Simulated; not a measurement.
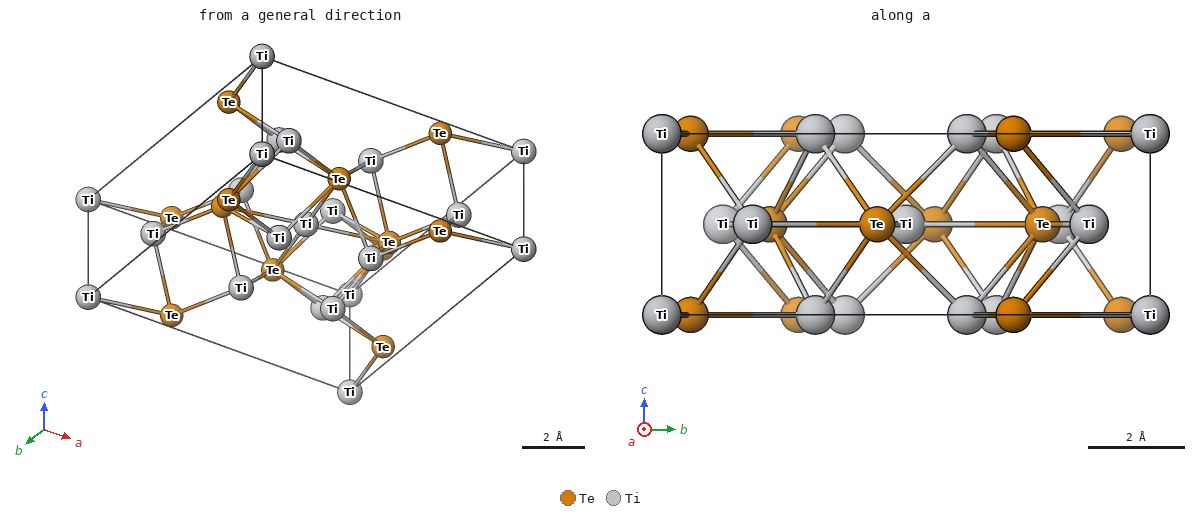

Structure drawing (ball-and-stick), viewed from a general direction and along the a axis. The edges of the conventional unit cell are marked.

Cell: a = 10.19 Å, b = 10.19 Å, c = 3.78 Å, α = 90.00°, β = 90.00°, γ = 90.00°.

Determine the stoichiometry.

Ti5Te4. The cell holds 10 Ti, 8 Te, counting shared atoms by their share.

Identify the Bravais lattice.

Body-centred tetragonal.

State the space group and its number.

I4/m (No. 87), with Te on 8h, Ti on 2a and Ti on 8h.

Describe the environment of the Te atoms.

Each Te has six Ti at about 2.8 to 2.9 Å.

What extended units do the bonds make?

The bonds build a three-dimensional framework.

The geometry is that of a structure as deposited in the Crystallography Open Database, scaled to 100.9 % of the listed volume, without relaxation. The program was used for an electronic-structure calculation on it.

Cost: the run behind this (9 atoms in its input) took 2.5 min on 2 threads (processor not recorded). The program was a development build.
